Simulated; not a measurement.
System: BN, space group P6_3/mmc (No. 194).

The given structure:
```yaml
crystal:
  lattice:
    - [2.45774, 0.00000, 0.00000]
    - [-1.22887, 2.12846, 0.00000]
    - [0.00000, 0.00000, 4.95664]
  atoms:
    - { symbol: B, position: [0.33333, 0.66667, 0.25000] }
    - { symbol: B, position: [0.66667, 0.33333, 0.75000] }
    - { symbol: N, position: [0.33333, 0.66667, 0.75000] }
    - { symbol: N, position: [0.66667, 0.33333, 0.25000] }
```

How it was computed, with an electronic-structure code: infrared-active and silent optical phonons at the zone centre of an insulator with atoms at rest in the given cell, intensity summed over the level, zero macroscopic field, imaginary frequencies are negative, field response on a mesh refined by the program; PAW. Level: PBE with D3(BJ), no spin polarisation.

```tsv
setting	value
wave cutoff	420 eV
k mesh	12×12×6
occupations	fixed
pressure	35 GPa
```

What does the calculation give for the infrared spectrum of the zone-centre phonons?

The strongest infrared line is at 1456.8 cm⁻¹, followed by 379.1 (32 % of it).

```tsv
frequency (cm⁻¹)	degeneracy	infrared ((D/Å)²/amu)
162.9	2	0
379.1	1	35.4
385.9	1	0
774.5	1	0
1456.8	2	110
1475.1	2	0
```

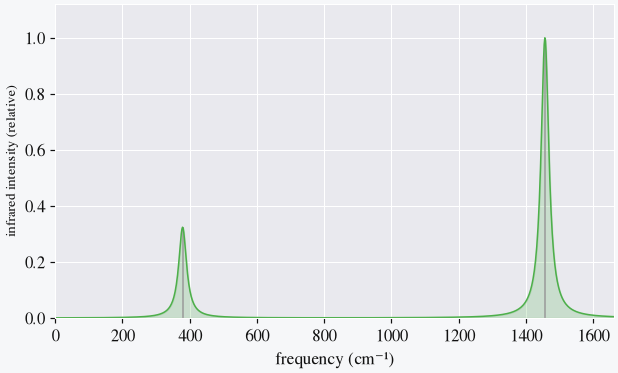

Lines are broadened by Lorentzians of 28 cm⁻¹ full width; the spectrum is scaled to its strongest line. These are zero-field (TO) frequencies; inactive modes don't show.

Limits of the calculation: a known weakness of the program can leave such a cell on a higher state.

Cost: the PBE+D3(BJ) phonon run behind this took 59 s of wall time on one thread of Intel Xeon Platinum 8488C (Sapphire Rapids), with a peak memory of 0.68 GiB. Launch command: `dft run input.yaml --threads 1 --pin off --max-ram 3072MiB --backend cpu --events-out ev --progress --plain --runs-dir out`. The host was shared, and the program was a development build.
